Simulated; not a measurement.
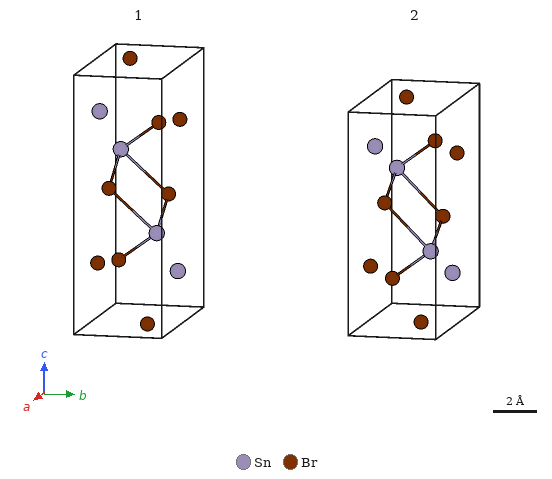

Two geometries of solid SnBr2 (built on the database_62 type), drawn at one scale. One is the start of a relaxation, the other its converged end. A ball-and-stick model of the cell of the calculation, seen slightly off an axis.

All numbers below come from DFT PBE, scalar-relativistic, plane waves, PAW. (plane-wave cutoff 420 eV; k-point mesh 4 × 6 × 4; occupations gaussian; smearing width 0.02 eV; no spin polarisation; cell and atoms relaxed; force threshold 0.01 eV/Å; at most 80 steps)

> Which geometry has the lower energy?

Structure 1 is the relaxed one. Case: structure listed in a database for this formula (Pnma, No. 62). The largest moves relative to the cell, 0.57 Å, are those of Br atoms. By element the largest moves are Br 0.57 Å, Sn 0.29 Å. Cell: a 8.765 → 8.451 Å (−3.6 %), b 4.240 → 4.257 Å (+0.4 %), c 10.701 → 12.406 Å (+15.9 %). Volume +12.2 %. Some distances before and after: Br–Sn 2.872 → 2.908 Å, Br–Sn 2.757 → 2.778 Å, Br–Sn 3.162 → 3.145 Å. Bond angles that change, for instance: Br–Sn–Br 162.0° → 166.6°, Br–Sn–Br 78.3° → 80.9°, Sn–Br–Sn 101.7° → 99.1°. The space group stays Pnma (No. 62). Over 15 accepted moves (21 points after the start) the energy falls by 8.0 meV per atom. Largest force component: 0.15 eV/Å at the start, 0.0055 eV/Å at the end. Pressure: 0.98 GPa at the start and −0.01 GPa at the end. The line search rejected the trial steps at points 4, 9, 11, 13 of the run, counted from 0. At 2 points the geometry stayed and the basis and grid were re-selected for the new cell (energy shift of 0.6 meV per atom at most each time).

Limits of the set-up: without a dispersion correction the spacing of layers or molecules that only dispersion holds together is unreliable.

The PBE cell relaxation behind this (12 atoms in its input) took 19 min of wall time on one thread of Intel Xeon 6975P-C (Granite Rapids), with a peak memory of 1.1 GiB. Command: `dft run input.yaml --threads 1 --pin off --max-ram 2560MiB --backend cpu --events-out ev --progress --plain --runs-dir out`. The host was shared with other jobs. The program was a development build.
